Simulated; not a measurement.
# Single-point calculation, with input and output: ZrO2

System: ZrO2 (P4₂/nmc, 6 atoms in the cell).
Method: DFT PBEsol, scalar-relativistic, plane waves, PAW, PAW set soft_1, no spin polarisation.

The structure derives from an entry of the Crystallography Open Database.

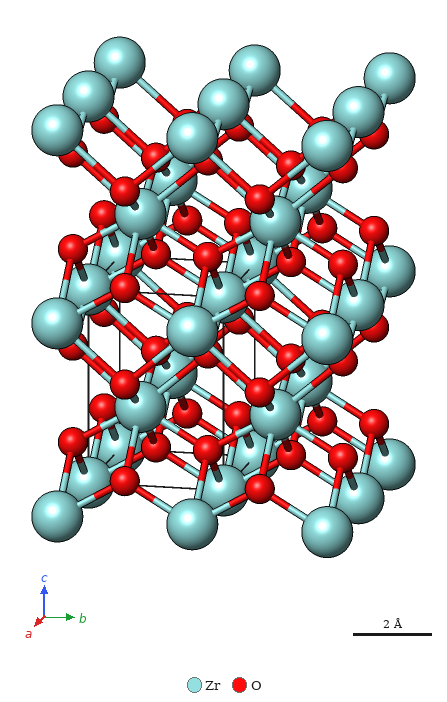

*The structure (ball-and-stick view of the cell of the calculation, repeated 2 × 2 × 2, seen slightly off an axis).*

### Key numbers

```json
{"quantity": "outcome", "value": "converged"}
{"quantity": "space group (tolerance 0.01 Å)", "value": "P4₂/nmc (137)"}
{"quantity": "electrons treated", "value": "48"}
{"quantity": "free energy", "value": "−10511.4464 eV"}
{"quantity": "Fermi energy", "value": "13.100 eV"}
{"quantity": "gap on the k-point mesh", "value": "3.97 eV"}
{"quantity": "pressure", "value": "−2.00 GPa"}
{"quantity": "largest force (length of the vector)", "value": "0.061 eV/Å"}
{"quantity": "hardware", "value": "4 threads of Arm Neoverse V2, 24 GiB of memory available, shared host"}
{"quantity": "wall time", "value": "1.6 s (CPU time 4 s)"}
{"quantity": "peak memory", "value": "0.34 GiB"}
```

### Notes

The program warns: the PAW datasets were made with another functional.

### Input
```yaml
crystal:
  lattice:
    - [3.5961, 0.0, 0.0]
    - [0.0, 3.5961, 0.0]
    - [0.0, 0.0, 5.177]
  atoms:
    - { symbol: Zr, position: [0.0, 0.0, 0.0] }
    - { symbol: Zr, position: [0.5, 0.5, 0.5] }
    - { symbol: O, position: [0.0, 0.5, 0.203] }
    - { symbol: O, position: [0.0, 0.5, 0.703] }
    - { symbol: O, position: [0.5, 0.0, 0.297] }
    - { symbol: O, position: [0.5, 0.0, 0.797] }
basis:
  ecutwfc: 420
kpoints:
  mp_grid: { grid: [6, 6, 4] }
hamiltonian:
  xc: pbesol
  pseudopotentials: { kind: paw, paw: { folder: soft_1 } }
scf:
  occupations: { method: gaussian, width: 0.1 }
output:
  forces: true
  stress: true
  eigenvalues: true
```

Launch command:
```bash
dft run input.yaml --threads 4 --pin off --max-ram 8192MiB --backend cpu --events-out ev --progress --plain --runs-dir out
```

### Log
```
Warning: [file] the record states the generating functional pbe (its physics header spells it `PBE`), which answers neither for hamiltonian.xc's functional nor for the pbesol family's — results may be inconsistent (PPs are generated against a specific XC)
Warning: [file] the record states the generating functional pbe (its physics header spells it `PBE`), which answers neither for hamiltonian.xc's functional nor for the pbesol family's — results may be inconsistent (PPs are generated against a specific XC)
Engine: dft, aarch64-unknown-linux-gnu
Pseudopotentials: kind: paw
Pseudopotential: Zr, paw, valence charge 12, recommended cutoff 420 eV (normal), [file]
Pseudopotential: O, paw, valence charge 6, recommended cutoff 420 eV (normal), [file]
Functional definition: PBEsol
  exchange = pbesol_x
  correlation = pbesol_c
Crystal: 6 atoms, lattice volume = 66.949 Å³
Basis set: ecut = 420 eV, 1297 PW (Γ), exchange–correlation on 50×50×72 points (8 copies of the dense FFT grid, shifted against one another)
Bands: 30, of which v1, the nominal top of the filled ones, is band 24 counted from 1 (23 counted from 0)
Symmetry: 16 space group operations
Space group: P42/nmc (ITA 137), of the structure as read, at distance tolerance 4.1e-5 Å
k-points: 30 of 144
Non-local potential: Zr, projectors of the file, l = 0: 3, l = 1: 2, l = 2: 2, l = 3: 1
Non-local potential: O, projectors of the file, l = 0: 2, l = 1: 2, l = 2: 1
PAW form: soft (Blöchl's): semilocal exchange-correlation on the pseudo side does not see the compensation charge
PAW frozen core: Zr, regenerated for the run's functional, and the local potential with it (the file was generated under x = pbe(κ = 0.804, μ = 0.2195149727645171), c = pbe(β = 0.06672455060314922))
PAW frozen core: O, regenerated for the run's functional, and the local potential with it (the file was generated under x = pbe(κ = 0.804, μ = 0.2195149727645171), c = pbe(β = 0.06672455060314922))
PAW one-centre angular grid: Zr, 590 points (default); XC on 64 Gauss nodes
PAW one-centre angular grid: O, 110 points (default); XC on 64 Gauss nodes
Initial density: superposition of atomic densities (chi_scale 0.1, normalization cell, long waves kept (reshape's long-wave potential 0.00 eV rms))
Initial wavefunctions: pseudopotential atomic-orbital guess
Functional: x = pbesol(κ = 0.804, μ = 0.12345679012345678), c = pbesol(β = 0.046)
SCF iter   1: F=—  HF=-10511.576999 eV  |F-HF|=—  |Δ(HF+E_count)|=         —  Δρ=5.30e-2  dr2=1.57e0  ethr=3.10e-3  ⟨swp⟩=5.1  Hψ=3642  notcnv=0
preconditioner: auto → Resta (q_TF=auto, 2.581 Å⁻¹)  ε∞=4.2  [insulator: Δε(μ)=4.012 eV  Ē_g=16.809 eV  σ=0.100 eV  W_gap=1.00  n_scr=20 (ndim 8)  ℏωp=30.1 eV  f_vac=0.000  D(μ)=0.00/eV (n_scr^D=0)  ε∞_Penn≈4.2]
SCF iter   2: F=—  HF=-10511.482430 eV  |F-HF|=—  |Δ(HF+E_count)|=   9.46e-2  Δρ=3.16e-2  dr2=4.81e-1  ethr=3.10e-3  ⟨swp⟩=2.0  Hψ=1222  notcnv=0  defer=11
SCF iter   3: F=—  HF=-10511.472459 eV  |F-HF|=—  |Δ(HF+E_count)|=   9.97e-3  Δρ=1.48e-2  dr2=1.57e-1  ethr=1.00e-3  ⟨swp⟩=2.1  Hψ=1352  notcnv=0  defer=60
SCF iter   4: F=—  HF=-10511.443043 eV  |F-HF|=—  |Δ(HF+E_count)|=   2.94e-2  Δρ=3.02e-3  dr2=5.53e-3  ethr=3.27e-4  ⟨swp⟩=2.0  Hψ=1431  notcnv=0  defer=60
SCF iter   5: F=—  HF=-10511.446246 eV  |F-HF|=—  |Δ(HF+E_count)|=   3.20e-3  Δρ=6.21e-4  dr2=2.35e-4  ethr=1.15e-5  ⟨swp⟩=2.8  Hψ=1291  notcnv=0
automatic band count: iteration 5 solves 28 bands in place of 30: the levels show a gap, and the empty bands left out lie too high to hold charge; the band table lists the bands solved (type scf.n_extra_bands for more)
SCF iter   6: F=—  HF=-10511.446406 eV  |F-HF|=—  |Δ(HF+E_count)|=   1.60e-4  Δρ=1.44e-4  dr2=1.19e-5  ethr=4.89e-7  ⟨swp⟩=2.1  Hψ=1304  notcnv=0
SCF iter   7: F=—  HF=-10511.446431 eV  |F-HF|=—  |Δ(HF+E_count)|=   2.48e-5  Δρ=1.69e-5  dr2=1.17e-7  ethr=2.48e-8  ⟨swp⟩=2.1  Hψ=1282  notcnv=0
SCF iter   8: F=-10511.446431 eV  HF=-10511.446431 eV  |F-HF|=2.73e-10  |Δ(HF+E_count)|=   2.41e-7  Δρ=2.38e-6  dr2=2.26e-9  ethr=2.08e-10  ⟨swp⟩=5.7  Hψ=3583  notcnv=0
SCF 1 converged in 8 iterations: F = -10511.446431 eV  dr2 = 2.26e-9
  greatest PAW one-centre occupation: 0.996 electrons in one spin orbital (limit 2), on the Zr atom at site 1 (counted from 0), in its partial waves of l = 0
```

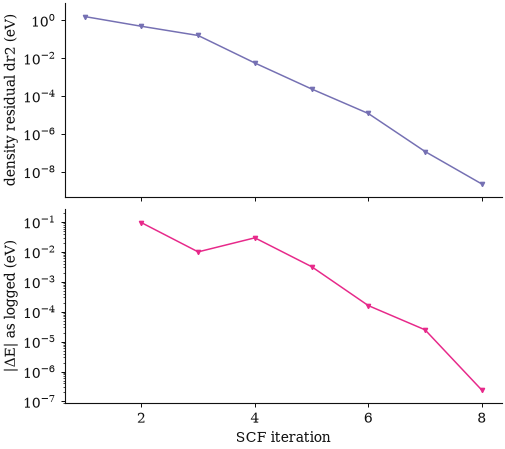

*Convergence of the self-consistent field: density residual dr2 and size of the energy change against the SCF iteration.*

The residual falls at every step.

```
SCF converged after 8 iterations
Free energy (F): -10511.446431 eV
Harris-Foulkes:  -10511.446431 eV  (|F-HF|=2.73e-10)
Internal energy: -10511.446431 eV  (E = F + TS)
E sigma→0 (E₀):  -10511.446431 eV
Fermi energy:    13.099533 eV
--- Per-component energies (eV) ---
  E_band       = -143.596539
  E_kinetic    = 1308.786525
  E_local      = -2267.690141  (includes V_loc(G=0)·N_el)
  E_nonlocal   = 357.324499
  E_hartree    = 776.350803
  E_xc         = -593.883165
  E_vxc        = -732.644660  (∫ρ·V_xc dr)
  E_paw        = -6445.940220  (= ΣΔE_a)
  E_vpaw       = -362.079112  (= ΣTr[D̂ρ^β])
  E_aug_tail   = 0.003080  (compensation charges beyond the density's cutoff)
  E_ewald      = -3646.870405
  E_core_change = 0.472594  (= ΣΔE_core)
  E_smearing   = -0.000000  (= −TS)
  E_closure    = 0.000000  (closes the sum)
  Σ components = -10511.446431   (vs F -10511.446431, Δ=0.00e0)
--- Forces (eV/Å), atoms counted from 1 ---
  atom   1  Zr     0.00000000     0.00000000     0.00000000
  atom   2  Zr     0.00000000     0.00000000     0.00000000
  atom   3  O      0.00000000     0.00000000    -0.06128148
  atom   4  O      0.00000000     0.00000000    -0.06128148
  atom   5  O      0.00000000     0.00000000     0.06128148
  atom   6  O      0.00000000     0.00000000     0.06128148
  max |Σ_I F_I| component: 3.79e-19 eV/Å
--- Stress (GPa, compression-positive) ---
       -2.325135       0.000000       0.000000
        0.000000      -2.325135       0.000000
        0.000000       0.000000      -1.347555
  P = ⅓ Tr σ = -1.9993 GPa (-19.993 kbar)
--- Band table (eV; the first three rows and the last of 30) ---
  k-point 0: bands = ["-36.1552", "-36.0978", "-14.7799", "-14.2237", "-14.2237", "-14.0888", "-14.0626", "-14.0626", "-6.4080", "-5.1421", "-4.4360", "-4.1281", "6.0375", "6.3996", "6.5482", "6.5482", "8.6350", "8.6350", "9.8466", "9.8466", "10.5716", "11.0054", "11.0054", "11.0121", "15.0808", "15.5818", "16.2113", "16.3601"]
  k-point 1: bands = ["-36.1468", "-36.1063", "-14.6905", "-14.2041", "-14.2005", "-14.2005", "-14.0864", "-14.0864", "-6.1356", "-5.0094", "-4.7582", "-4.2888", "6.5557", "6.7268", "6.7268", "6.9706", "8.0503", "8.0503", "9.6374", "10.1412", "10.3105", "10.3105", "11.0503", "11.0503", "15.2407", "15.8215", "16.1385", "16.2816"]
  k-point 2: bands = ["-36.1266", "-36.1266", "-14.4600", "-14.4600", "-14.1480", "-14.1480", "-14.1395", "-14.1395", "-5.4675", "-5.4675", "-4.6662", "-4.6662", "7.1717", "7.1717", "7.3460", "7.3460", "7.9277", "7.9277", "8.4277", "8.4277", "10.6303", "10.6303", "11.0948", "11.0948", "15.6596", "15.6596", "16.2349", "16.2349"]
  k-point 29: bands = ["-36.0919", "-36.0919", "-14.5860", "-14.5860", "-14.5860", "-14.5860", "-14.2387", "-14.2387", "-4.5930", "-4.5930", "-4.5930", "-4.5930", "6.8117", "6.8117", "7.1317", "7.1317", "9.2826", "9.2826", "9.2826", "9.2826", "9.7336", "9.7336", "11.0921", "11.0921", "16.2615", "16.2615", "16.6578", "16.6578"]
```

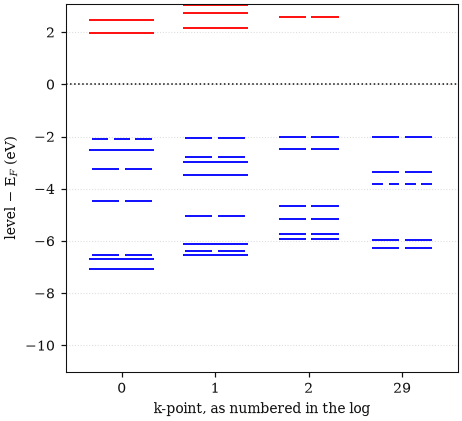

*Kohn–Sham levels near the Fermi level (dotted) at the few k-points that the log prints; levels within 0.02 eV of each other stand side by side.*

Among these points the highest filled and lowest empty levels are 3.99 eV apart; the gap on the full mesh, 3.97 eV, has an edge at a point that isn't printed.
